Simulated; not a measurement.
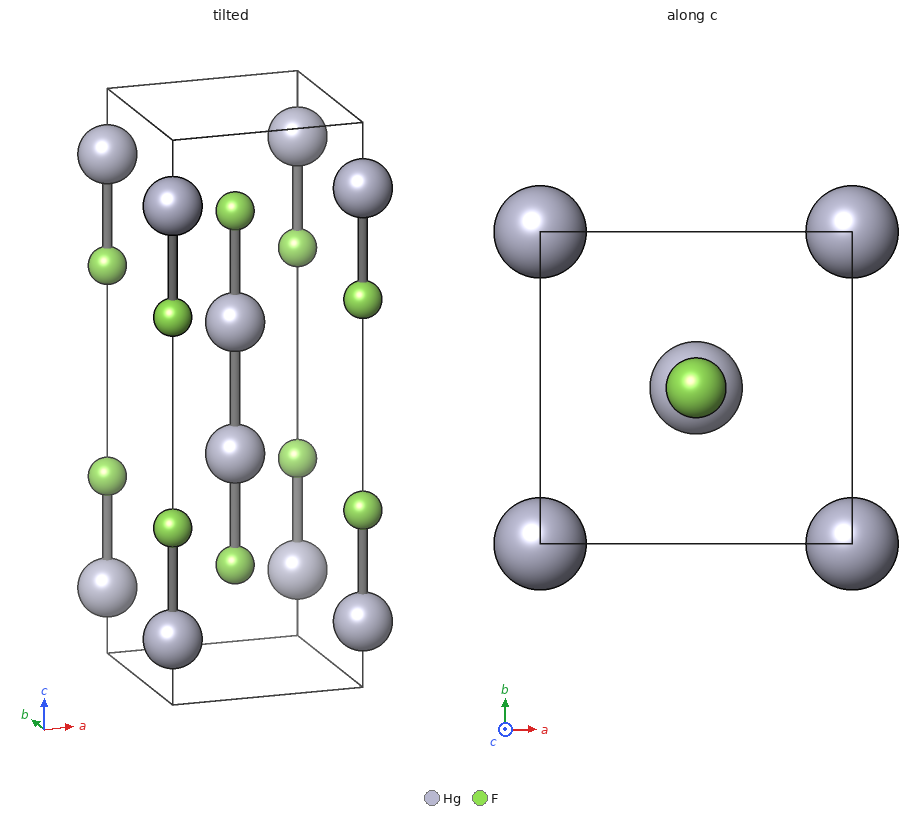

A ball-and-stick rendering, viewed slightly off an axis and along the c axis. One conventional unit cell is framed, with atoms on its boundary repeated. Cell: a = 3.75 Å, b = 3.75 Å, c = 10.94 Å, α = 90.00°, β = 90.00°, γ = 90.00°.

The structure comes from a structure as deposited in the Crystallography Open Database. Earlier steps of the study may have refined or changed the cell and positions. A calculation with the program used it as input.

### Caption:

The material is HgF. Space group I4/mmm (No. 139), lattice body-centred tetragonal. Cell content 4 Hg, 4 F; Z = 4. Around each Hg lies one F and one Hg in a nearly linear arrangement (about 2.2 Å to F, 2.5 Å to Hg). Around each F lies one Hg at about 2.2 Å. The bonds build separate Hg2F2 groups.

Calculation details: unnamed code, DFT PBE+D3(BJ), scalar-relativistic, plane waves, PAW; a basis cut at 420 eV, k-points about 0.24 Å⁻¹ apart, Gaussian smearing of 0.02 eV, no spin polarisation.

### Classify it as metallic or gapped, with the value.

A semiconductor at this level, with a gap of 1.73 eV, indirect.

### List the Bader charges.

Hg +0.68 e; F -0.68 e.

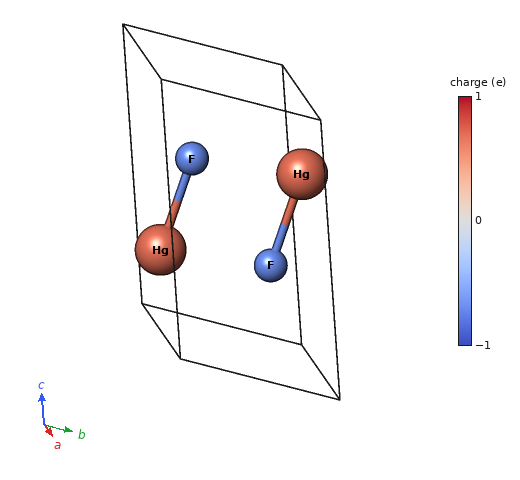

The atoms coloured by those charges. The run's cell of 4 atoms is drawn in a reduced setting, so axes and origin can differ from the first picture.

### Is the structure in equilibrium?

Yes. All forces vanish to within 0.01 eV/Å. The pressure is 0.0 GPa, close to zero.

A run of the PBE+D3(BJ) single point behind this (4 atoms in its input) took 76 s (wall time) on one thread of Arm Neoverse V1. Command: `dft run input.yaml --threads 1 --pin off --max-ram 2560MiB --backend cpu --events-out ev --progress --plain --runs-dir out`. The host was shared, so the time is rough. The program was a development build.
